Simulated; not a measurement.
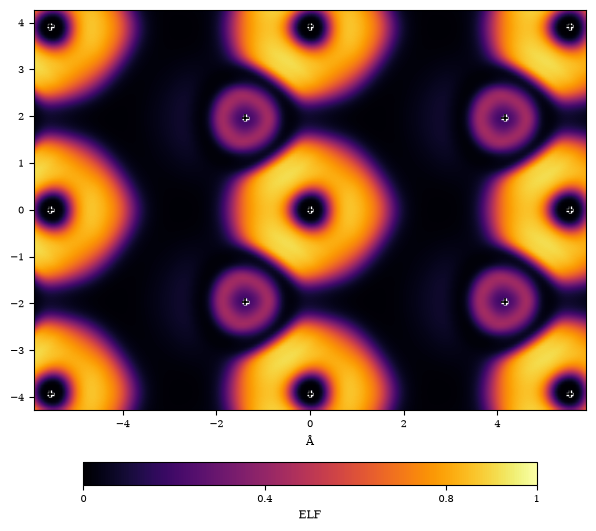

The electron localisation function on a plane through atoms (crosses mark nuclei in the plane).

Method: Kohn-Sham DFT of a periodic cell, PBE0, built-in PAW.

Candidates:
A. MgS, a = 5.55 Å, b = 5.55 Å, c = 5.55 Å, α = 90.00°, β = 90.00°, γ = 90.00°. Space group F-43m; a cell that goes back to a database of computed crystals (as listed there, or changed since), not necessarily the ambient phase; computed pressure about 4 GPa in this cell.
B. GaSb, a = 5.39 Å, b = 5.39 Å, c = 3.12 Å, α = 90.00°, β = 90.00°, γ = 90.00°. Space group I-4m2; a cell that goes back to a database of computed crystals (as listed there, or changed since), not necessarily the ambient phase; computed pressure about 2 GPa in this cell.

### Which candidate gave the map?

Candidate A: MgS on the (101) plane of the conventional cell, which holds S and Mg. Mg–S (2.40 Å): the ELF peaks at about 0.90 in the valence shell of S, 0.9 Å from its nucleus, and falls to about 0.05 next to Mg (a largely ionic contact).

Timing: of two timed runs behind this (PBE0 single point; inputs of 2 atoms), the shorter took 7.5 s of wall time and the longer 78 s, on 2 threads of Intel Xeon Platinum 8259CL (Skylake/Cascade Lake) or Intel Xeon Platinum 8375C (Ice Lake). The hosts were shared, and the program was a development build.
